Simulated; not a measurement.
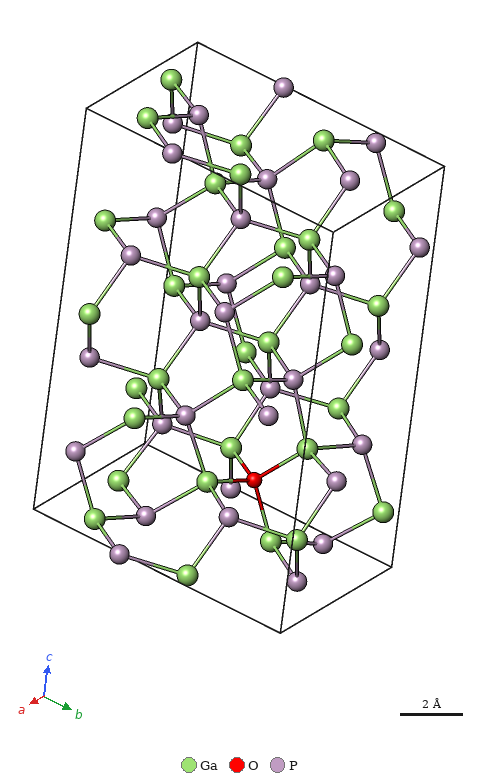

Fig. 1: The input geometry (ball-and-stick view of the cell of the calculation, seen slightly off an axis). Near neighbours in the crystal (not all of them lie inside the picture): Ga has 1 O at 2.14 to 2.15 Å and 3 P at 2.38 to 2.40 Å; Ga has 4 P at 2.35 to 2.39 Å; O has 4 Ga at 2.14 to 2.15 Å; P has 4 Ga at 2.35 to 2.40 Å.

## Ga$_{24}$P$_{23}$O: single-point calculation (part 1 of 2)

- system: Ga$_{24}$P$_{23}$O (defect cell, 48 atoms in the cell)
- method: DFT PBE, scalar-relativistic, plane waves, PAW, spin-polarised

The structure derives from a Materials Project entry.

### Log
```
Engine: dft, aarch64-unknown-linux-gnu
Pseudopotentials: kind: paw
Pseudopotential: Ga, paw, valence charge 13, recommended cutoff 420 eV (normal), Ga.paw
Pseudopotential: O, paw, valence charge 6, recommended cutoff 420 eV (normal), O.paw
Pseudopotential: P, paw, valence charge 5, recommended cutoff 420 eV (normal), P.paw
Functional definition: PBE
  parameter kappa = 0.804
  parameter beta = 0.06672455060314922
  exchange = pbe_x(kappa = kappa, mu = beta*pi^2/3)
  correlation = pbe_c(beta = beta)
Crystal: 48 atoms, lattice volume = 971.332 Å³
Basis set: ecut = 420 eV, 18977 PW (Γ), exchange–correlation on 128×128×180 points (8 copies of the dense FFT grid, shifted against one another)
Bands: 265, of which v1, the nominal top of the filled ones, is band 217 counted from 1 (216 counted from 0)
Symmetry: 1 space group operations
Space group: P1 (ITA 1), of the structure as read, at distance tolerance 9.9e-5 Å
Magnetic group: BNS 1.1 (UNI 1), of the structure as read, at distance tolerance 9.9e-5 Å
k-points: 8
Non-local potential: Ga, projectors of the file, l = 0: 2, l = 1: 2, l = 2: 3, l = 3: 1
Non-local potential: O, projectors of the file, l = 0: 2, l = 1: 2, l = 2: 1
Non-local potential: P, projectors of the file, l = 0: 2, l = 1: 2, l = 2: 2
PAW form: soft (Blöchl's): semilocal exchange-correlation on the pseudo side does not see the compensation charge
PAW one-centre angular grid: Ga, 590 points (default); XC on 64 Gauss nodes
PAW one-centre angular grid: O, 110 points (default); XC on 64 Gauss nodes
PAW one-centre angular grid: P, 110 points (default); XC on 64 Gauss nodes
Initial density: superposition of atomic densities (chi_scale 0.1, normalization cell, long waves kept (reshape's long-wave potential 0.61 eV rms))
Starting moments: Σ|m| = 1 μB on 5 of 48 sites
Initial wavefunctions: pseudopotential atomic-orbital guess
Functional: x = pbe(κ = 0.804, μ = 0.2195149727645171), c = pbe(β = 0.06672455060314922)
SCF iter   1: F=—  HF=-108773.505801 eV  |F-HF|=—  |Δ(HF+E_count)|=         —  Δρ=3.52e-2 (↑3.52e-2 ↓3.37e-2)  dr2=9.14e1  dr2_m=3.32e-1  M=0.015 μB ∫|m|=0.168 μB  β_m=0.30  ethr=3.10e-3  ⟨swp⟩=8.0  Hψ=17264  notcnv=0  defer=11
preconditioner: auto → Kerker (q_TF=auto, 2.385 Å⁻¹)  [metal: Δε(μ)=0.043 eV  Ē_g=13.426 eV  σ=0.050 eV  W_gap=0.46  n_scr=208 (ndim 8)  ℏωp=24.8 eV  f_vac=0.000  D(μ)=6.53/eV (n_scr^D=28)]
spin=Collinear: Kerker preconditioning applied to the charge; magnetization (m = ρ↑ − ρ↓) channel mixes plain (no charge-response kernel on spin).
SCF iter   2: F=—  HF=-108765.179111 eV  |F-HF|=—  |Δ(HF+E_count)|=    8.33e0  Δρ=1.93e-2 (↑1.86e-2 ↓1.93e-2)  dr2=2.97e1  dr2_m=1.71e-1  M=0.046 μB ∫|m|=0.107 μB  β_m=0.30  ethr=3.10e-3  ⟨swp⟩=3.8  Hψ=8898  notcnv=0  defer=670
preconditioner: auto → Resta (q_TF=auto, 2.385 Å⁻¹)  ε∞=4.3  [insulator: Δε(μ)=0.096 eV  Ē_g=13.623 eV  σ=0.050 eV  W_gap=0.56  n_scr=208 (ndim 8)  ℏωp=24.8 eV  f_vac=0.000  D(μ)=8.11/eV (n_scr^D=32)  ε∞_Penn≈4.3]
spin=Collinear: Resta preconditioning applied to the charge; magnetization (m = ρ↑ − ρ↓) channel mixes plain (no charge-response kernel on spin).
SCF iter   3: F=—  HF=-108760.773908 eV  |F-HF|=—  |Δ(HF+E_count)|=    4.41e0  Δρ=1.20e-2 (↑1.15e-2 ↓1.20e-2)  dr2=1.05e1  dr2_m=8.75e-2  M=0.008 μB ∫|m|=0.079 μB  β_m=0.30  ethr=3.10e-3  ⟨swp⟩=3.4  Hψ=5093  notcnv=0  defer=668
SCF iter   4: F=—  HF=-108758.743769 eV  |F-HF|=—  |Δ(HF+E_count)|=    2.03e0  Δρ=4.40e-3 (↑4.40e-3 ↓4.03e-3)  dr2=8.45e-1  dr2_m=4.50e-2  M=0.002 μB ∫|m|=0.062 μB  β_m=0.30  ethr=2.43e-3  ⟨swp⟩=5.6  Hψ=6427  notcnv=0  defer=662
SCF iter   5: F=—  HF=-108758.642385 eV  |F-HF|=—  |Δ(HF+E_count)|=   1.01e-1  Δρ=2.78e-3 (↑2.78e-3 ↓2.50e-3)  dr2=1.41e-1  dr2_m=2.31e-2  M=0.002 μB ∫|m|=0.046 μB  β_m=0.30  ethr=1.95e-4  ⟨swp⟩=4.8  Hψ=8503  notcnv=0  defer=682
SCF iter   6: F=—  HF=-108758.650372 eV  |F-HF|=—  |Δ(HF+E_count)|=   7.99e-3  Δρ=1.50e-3 (↑1.50e-3 ↓1.40e-3)  dr2=2.83e-2  dr2_m=1.18e-2  M=0.001 μB ∫|m|=0.036 μB  β_m=0.30  ethr=3.25e-5  ⟨swp⟩=2.0  Hψ=7444  notcnv=0  defer=682
SCF iter   7: F=—  HF=-108758.661767 eV  |F-HF|=—  |Δ(HF+E_count)|=   1.14e-2  Δρ=9.75e-4 (↑9.13e-4 ↓9.75e-4)  dr2=7.41e-3  dr2_m=6.08e-3  M=0.001 μB ∫|m|=0.028 μB  β_m=0.30  ethr=6.55e-6  ⟨swp⟩=2.2  Hψ=7030  notcnv=0  defer=682
SCF iter   8: F=—  HF=-108758.668234 eV  |F-HF|=—  |Δ(HF+E_count)|=   6.47e-3  Δρ=6.53e-4 (↑5.76e-4 ↓6.53e-4)  dr2=1.26e-3  dr2_m=3.15e-3  M=0.001 μB ∫|m|=0.022 μB  β_m=0.30  ethr=1.71e-6  ⟨swp⟩=2.2  Hψ=7082  notcnv=0  defer=682
Mixer restart at iter 8: flushing history
spin-set hold released at iteration 8 (site moments contracting): the magnetisation degrees of freedom join the quasi-Newton model from the next iteration; the mixer history was flushed
SCF iter   9: F=—  HF=-108758.668553 eV  |F-HF|=—  |Δ(HF+E_count)|=   3.19e-4  Δρ=4.54e-4 (↑4.34e-4 ↓4.54e-4)  dr2=4.93e-4  dr2_m=1.65e-3  M=0.000 μB ∫|m|=0.018 μB  β_m=0.65  ethr=2.91e-7  ⟨swp⟩=2.2  Hψ=5882  notcnv=0  defer=682
SCF iter  10: F=—  HF=-108758.669435 eV  |F-HF|=—  |Δ(HF+E_count)|=   8.81e-4  Δρ=1.80e-4 (↑9.04e-5 ↓1.80e-4)  dr2=6.75e-4  dr2_m=2.57e-5  M=-0.000 μB ∫|m|=0.005 μB  β_m=0.54  ethr=1.14e-7  ⟨swp⟩=2.6  Hψ=7446  notcnv=0  defer=682
SCF iter  11: F=—  HF=-108758.669340 eV  |F-HF|=—  |Δ(HF+E_count)|=   9.47e-5  Δρ=4.79e-5 (↑4.79e-5 ↓3.09e-5)  dr2=2.08e-5  dr2_m=1.02e-5  M=-0.000 μB ∫|m|=0.003 μB  β_m=0.74  ethr=1.14e-7  ⟨swp⟩=2.9  Hψ=7125  notcnv=0  defer=682
SCF iter  12: F=—  HF=-108758.669219 eV  |F-HF|=—  |Δ(HF+E_count)|=   1.21e-4  Δρ=1.66e-5 (↑1.35e-5 ↓1.66e-5)  dr2=6.28e-6  dr2_m=1.20e-6  M=-0.000 μB ∫|m|=0.001 μB  β_m=0.77  ethr=4.80e-9  ⟨swp⟩=2.8  Hψ=8126  notcnv=0  defer=682
SCF iter  13: F=—  HF=-108758.669227 eV  |F-HF|=—  |Δ(HF+E_count)|=   7.67e-6  Δρ=5.85e-6 (↑5.85e-6 ↓4.99e-6)  dr2=1.03e-6  dr2_m=3.39e-8  M=-0.000 μB ∫|m|=0.000 μB  β_m=0.70  ethr=1.45e-9  ⟨swp⟩=2.8  Hψ=7314  notcnv=0  defer=682
SCF iter  14: F=—  HF=-108758.669227 eV  |F-HF|=—  |Δ(HF+E_count)|=   4.67e-7  Δρ=1.43e-6 (↑1.37e-6 ↓1.43e-6)  dr2=9.83e-8  dr2_m=3.96e-9  M=-0.000 μB ∫|m|=0.000 μB  β_m=0.85  ethr=2.31e-11  ⟨swp⟩=14.8  Hψ=28271  notcnv=0
SCF iter  15: F=—  HF=-108758.669227 eV  |F-HF|=—  |Δ(HF+E_count)|=   1.14e-7  Δρ=5.82e-7 (↑5.18e-7 ↓5.82e-7)  dr2=1.08e-8  dr2_m=1.51e-9  M=0.000 μB ∫|m|=0.000 μB  β_m=0.92  ethr=2.27e-11  ⟨swp⟩=3.5  Hψ=11227  notcnv=0
SCF iter  16: F=-108758.669227 eV  HF=-108758.669227 eV  |F-HF|=1.72e-9  |Δ(HF+E_count)|=   1.08e-8  Δρ=2.32e-7 (↑2.32e-7 ↓2.09e-7)  dr2=1.31e-9  dr2_m=1.65e-10  M=0.000 μB ∫|m|=0.000 μB  ethr=2.49e-12  ⟨swp⟩=3.0  Hψ=11000  notcnv=0
SCF 1 converged in 16 iterations: F = -108758.669227 eV  dr2 = 1.31e-9
  greatest PAW one-centre occupation: 0.995 electrons in one spin orbital (limit 2), on the Ga atom at site 0 (counted from 0), in its partial waves of l = 2
```

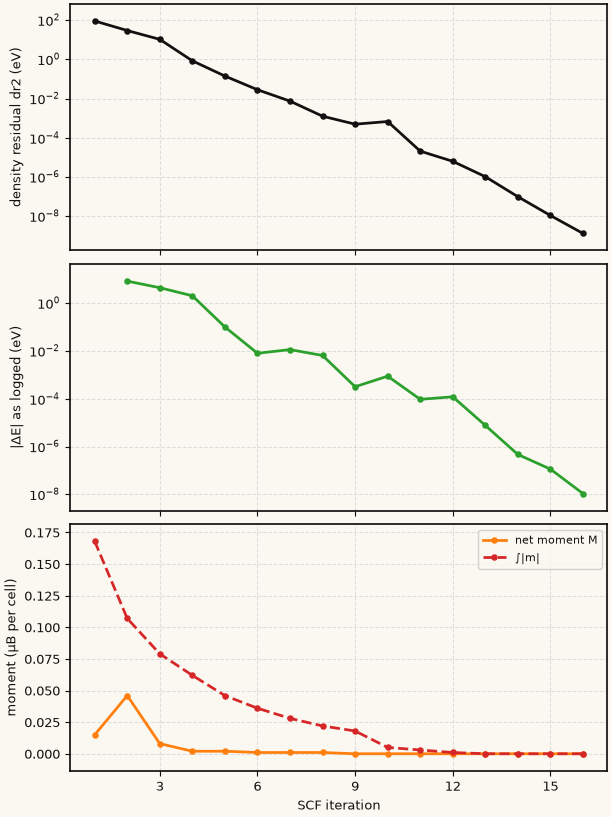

Fig. 2: Convergence of the self-consistent field: density residual dr2, size of the energy change and magnetic moment against the SCF iteration. The residual falls almost steadily, with no more than small rises. The net moment stays at 0.0 μB per cell, and ∫|m| falls to zero.

```
WARN: the starting moments were not kept: the SCF closed with an absolute magnetisation of 1.5e-5 μB, where they sum to 1 μB in size (5 sites). That is at most 0.1 of that sum. Measured as dr2_m measures the in/out step, that magnetisation stands 5.2e-11 eV from none, at or under the dr2_threshold of 1.0e-7 eV: it is no larger than a step whose dr2_m would equal this threshold. The system may hold no moment; this SCF shows only that its start led to no more than that. To try another start: raise the starting moments (crystal.atoms[].spin, magnetization.per_species, magnetization.initial_magnetization, or on a non-collinear deck that types none of these the spinor_matrix: blocks that start its atoms; where the total moment is fixed, keep their sum and leave initial_magnetization as it is; typed ones take the place of any that the run laid by itself, positive ones on a crystal's lanthanoids without a Hubbard term where scf.initial_density.shell_occupations: [] is typed) or, if the notice of its spin-set hold's release reads "site moments contracting" or "site moments show no strong build", lengthen the hold (scf.mixing.spin_hold: { on: { confirm: 4 } }). Each may lead to a state that holds a moment. A second SCF, from the converged charge density, with the starting moments and any scf.initial_density.shell_occupations laid on it anew, would have followed, and was not run: the deck does not ask for one (magnetization.retry_lost_moments is false, the default). To let it run, set magnetization.retry_lost_moments: true and run the deck again, where that key's refused combinations let it; where memory then withholds it, that run's warning says so.
SCF converged after 16 iterations
Magnetization: 0.0000 μB (216.5000 up, 216.5000 down)
Absolute magnetization: 0.0000 μB (∫|ρ↑−ρ↓|, with the PAW one-centre terms)
Spin contamination: 0.0000 ħ² per cell (⟨S²⟩ above its minimum at these occupations)
Per-site moments (μB) at R_I (Å): [(1.2176987233621866e-7, 0.8867996081116364), (-3.149316928682926e-8, 0.9700383314033061), (-2.8945768612295423e-8, 0.972512477319476), (-2.8732497589445627e-8, 0.9721632211551305), (-1.1754021235882786e-8, 0.9731659627549805), (-2.636198915934238e-8, 0.9742905306746945), (-5.773092636450758e-9, 0.973108869454391), (-5.866125784768369e-9, 0.973194786454083), (-1.1594938106715488e-8, 0.9732488520877307), (-2.6402265180890515e-8, 0.9743531063531874), (-2.858760130067172e-8, 0.9721244332312251), (-2.8950703530506324e-8, 0.9727230339422516), (-2.6203246595890083e-8, 0.9698270102210765), (1.1874665603679448e-7, 0.883805602266633), (1.1880950864691178e-7, 0.8834540614805491), (-3.813395504846867e-9, 0.9706761738783526), (-2.7705287968960353e-8, 0.9724698676612666), (-7.149891960172872e-9, 0.9752783903078507), (-6.040655171702776e-9, 0.9744143927583787), (-5.774540489081507e-9, 0.9743811979037506), (-2.7708919433554553e-8, 0.972523881794216), (-7.056562491584303e-9, 0.9752031664441762), (-3.959564045024384e-9, 0.970830579623722), (1.1876344394768257e-7, 0.8830885855858003), (-4.6396583003598846e-6, 0.8830885855858003), (6.922483316601492e-9, 0.9698270102210765), (1.5501685807939606e-7, 0.9727340494584157), (1.5794563340955615e-7, 0.9749603600634198), (9.651619558504858e-8, 0.9818643280196536), (1.2843214243851857e-7, 0.9724698676612666), (1.4323089436884552e-8, 0.9743811979037506), (1.4741616512888049e-8, 0.9744143927583787), (9.62959453961852e-8, 0.982066129367775), (1.2878434335189496e-7, 0.972523881794216), (1.5756647414722282e-7, 0.974855140781243), (1.5543001893981635e-7, 0.9729583936429814), (1.416423151727432e-7, 0.972512477319476), (1.3314162943610306e-7, 0.9700383314033061), (1.3633486400966826e-7, 0.9702364137844449), (1.369630777784122e-7, 0.9736381980986307), (4.357481412107428e-9, 0.9721632211551305), (1.6804328410633409e-9, 0.9737114150952862), (8.706099529215608e-9, 0.973108869454391), (8.556353981735527e-9, 0.973194786454083), (3.622060293772073e-9, 0.9721244332312251), (1.770224152675896e-9, 0.9736927289990743), (1.3664724411042078e-7, 0.9735439973020582), (1.3656510314266328e-7, 0.9700521493595742)]
Free energy (F): -108758.669227 eV
Harris-Foulkes:  -108758.669227 eV  (|F-HF|=1.72e-9)
Internal energy: -108758.668781 eV  (E = F + TS)
E sigma→0 (E₀):  -108758.669004 eV
Entropy (-TS):   -0.000447 eV (-0.009 meV/atom)
Fermi energy:    7.925334 eV
--- Per-component energies (eV) ---
  E_band       = -1466.108203
  E_kinetic    = 4562.051150
  E_local      = -53404.619928  (includes V_loc(G=0)·N_el)
  E_nonlocal   = 11029.030653
  E_hartree    = 24660.630834
  E_xc         = -3143.565112
  E_vxc        = -2880.334982  (∫ρ·V_xc dr)
  E_paw        = -60994.419585  (= ΣΔE_a)
  E_vpaw       = -10093.498777  (= ΣTr[D̂ρ^β])
  E_aug_tail   = -0.000249  (compensation charges beyond the density's cutoff)
  E_ewald      = -31467.776542
  E_smearing   = -0.000447  (= −TS)
  E_closure    = 0.000000  (closes the sum)
  Σ components = -108758.669227   (vs F -108758.669227, Δ=0.00e0)
--- Forces (eV/Å), atoms counted from 1 ---
  atom   1  Ga    -0.00146743    -0.00048364    -0.03577183
  atom   2  Ga     0.00354800    -0.00026506     0.00479295
  atom   3  Ga     0.00009612     0.00158215     0.00319438
  atom   4  Ga    -0.00015809    -0.00094395     0.00513798
  atom   5  Ga    -0.00108109     0.00474211    -0.00331883
  atom   6  Ga    -0.00077771     0.00293936     0.00578840
  atom   7  Ga     0.00092157    -0.00254951    -0.00280494
  atom   8  Ga     0.00049532     0.00218421    -0.00377902
  atom   9  Ga    -0.00189895     0.00089988    -0.00444204
  atom  10  Ga    -0.00150822     0.00288111     0.00206883
  atom  11  Ga     0.00398617     0.00229116     0.00183825
  atom  12  Ga     0.00202645    -0.00322952     0.00295998
  atom  13  Ga     0.00144337     0.00273508    -0.00192371
  atom  14  Ga    -0.01769602     0.00334817    -0.00569432
  atom  15  Ga     0.01245800     0.00382745    -0.00623650
  atom  16  Ga    -0.00436295    -0.00226593     0.00820623
  atom  17  Ga     0.00388011     0.00188592     0.00091509
  atom  18  Ga    -0.00122353     0.00293732     0.00140658
  atom  19  Ga     0.00002446    -0.00096660     0.00138110
  atom  20  Ga     0.00128625    -0.00138407     0.00546258
  atom  21  Ga     0.00258677     0.00152536    -0.00066808
  atom  22  Ga     0.00037773    -0.00647527     0.00335521
  atom  23  Ga     0.00324477     0.00433986     0.00470412
  atom  24  Ga    -0.00253217    -0.01302760     0.00173311
  atom  25  O      0.00428365    -0.00125262     0.01412931
  atom  26  P     -0.00297387    -0.00313592    -0.00567282
  atom  27  P      0.00312142     0.00705250    -0.00960223
  atom  28  P     -0.00799714    -0.01319036    -0.00871515
  atom  29  P      0.00614471     0.00109544    -0.00682123
  atom  30  P     -0.00775133     0.00466048    -0.01327978
  atom  31  P      0.00094961    -0.00456461    -0.00303340
  atom  32  P      0.00213618    -0.00211153    -0.00490017
  atom  33  P     -0.00349985    -0.00140589    -0.00822635
  atom  34  P     -0.00670856     0.00668898    -0.00839615
  atom  35  P      0.01131615     0.01318443    -0.01332098
  atom  36  P      0.00178590    -0.00700175    -0.00591783
  atom  37  P      0.00624938    -0.00732598     0.00832013
  atom  38  P      0.00054165    -0.00244376     0.01698839
  atom  39  P      0.00047856    -0.00595889     0.01401519
  atom  40  P      0.00055752     0.00020901     0.00779160
  atom  41  P     -0.00446857     0.00814469     0.00299413
  atom  42  P      0.00159483    -0.00033590     0.00403599
  atom  43  P     -0.00404496    -0.00042655     0.00472788
  atom  44  P     -0.00263517     0.00097671     0.00606482
  atom  45  P     -0.00358781    -0.00279810     0.00496873
  atom  46  P      0.00220393     0.00056182     0.00412242
  atom  47  P     -0.00332391     0.00200252     0.00678865
  atom  48  P      0.00195991     0.00084665     0.00462164
  max |Σ_I F_I| component: 1.17e-5 eV/Å
--- Band table (eV; the first three rows and the last of 16) ---
  k-point 0 ↑: bands = ["-11.9701", "-7.7841", "-7.7830", "-7.7717", "-7.7693", "-7.7682", "-7.7571", "-7.7537", "-7.7482", "-7.7253", ... 55 levels left out ..., "-7.5041", "-7.5028", "-7.4997", "-7.4994", "-7.4991", "-7.4973", "-7.4950", "-7.4944", "-7.4936", "-7.4912", "-7.4906", "-7.4882", "-7.4881", "-7.4844", "-7.4837", "-7.4835", "-7.4831", "-7.4768", "-7.4739", "-7.4723", "-7.4649", "-7.4618", "-7.4587", "-7.4578", "-7.4562", "-7.4557", "-7.4552", "-7.4545", "-7.4532",
      "-7.4529", "-7.4522", "-7.4503", "-7.4497", "-7.4479", "-7.4463", "-7.4459", "-7.4454", "-7.4444", "-7.4440", "-7.4423", "-7.4416", "-7.4397", "-7.4379", "-7.4377", "-7.4371", "-7.4359", "-7.4330", "-7.4329", "-7.4293", "-7.4286", "-7.4279", "-7.4267", "-7.4247", "-7.4208", "-7.4134", "-7.4125", "-5.3989", "-4.5553", "-4.4856", "-3.9164", "-3.8986", "-3.8697", "-3.8620", "-3.8579", "-3.8539", "-3.8250", "-3.6328", "-3.4759", "-3.3284",
      "-3.0374", "-3.0274", "-3.0150", "-2.9214", "-2.7934", "-2.7853", "-2.7802", "-2.7784", "-2.7447", "-2.5558", "0.2022", "0.2723", "0.2784", "0.3643", "0.3916", "0.3954", "0.5556", "0.6253", "0.7695", "0.9149", "0.9356", "0.9999", "1.2995", "1.6188", "1.7758", "1.8241", "1.8727", "2.0231", "2.0254", "2.0370", "2.0390", "2.3511", "2.3848", "2.7488", "2.8436", "2.9680", "3.2423", "3.3240", "3.3912", "3.4405",
      "3.7839", "3.9895", "4.0106", "4.0222", "4.1761", "4.2722", "4.2770", "4.2846", "4.4194", "4.4945", "4.6113", "4.7087", "4.7255", "4.7467", "4.7516", "4.7720", "4.7910", "4.7931", "4.8481", "4.8836", "4.8967", "4.9144", "4.9347", "4.9396", "4.9413", "4.9637", "4.9782", "4.9873", "5.0007", "5.0122", "5.0215", "5.0314", "5.6114", "5.6783", "5.7344", "5.8246", "5.8662", "5.8912", "5.9192", "6.7590",
      "6.9353", "6.9409", "7.4970", "8.5364", "8.6170", "8.7050", "8.7403", "8.7843", "8.8978", "9.3114", "9.3154", "9.4462", "9.5535", "9.7134", "9.8231", "10.0905", "10.1326", "10.1345", "10.1997", "10.2164", "10.2370", "10.2508", "10.2550", "10.2770", "10.3305", "10.3456", "10.3868", "10.3949", "10.6482", "10.7920", "10.8077", "10.8521", "11.0086", "11.1466", "11.1690", "11.2705", "11.3019", "11.3168", "11.3370", "11.4659",
      "11.4715", "11.5012", "11.5200", "11.5623", "11.7199", "11.7426", "11.7882", "11.8009", "12.0413", "12.1787", "12.2922"]
```

The run behind this (48 atoms in its input) took 3.2 min on 8 threads of Arm Neoverse V1, with a peak memory of 9.8 GiB. Launch command: `dft run input.yaml --threads 8 --pin off --max-ram 16384MiB --backend cpu --events-out ev --progress --plain --runs-dir out`. The host was shared with other jobs. The program was a development build.
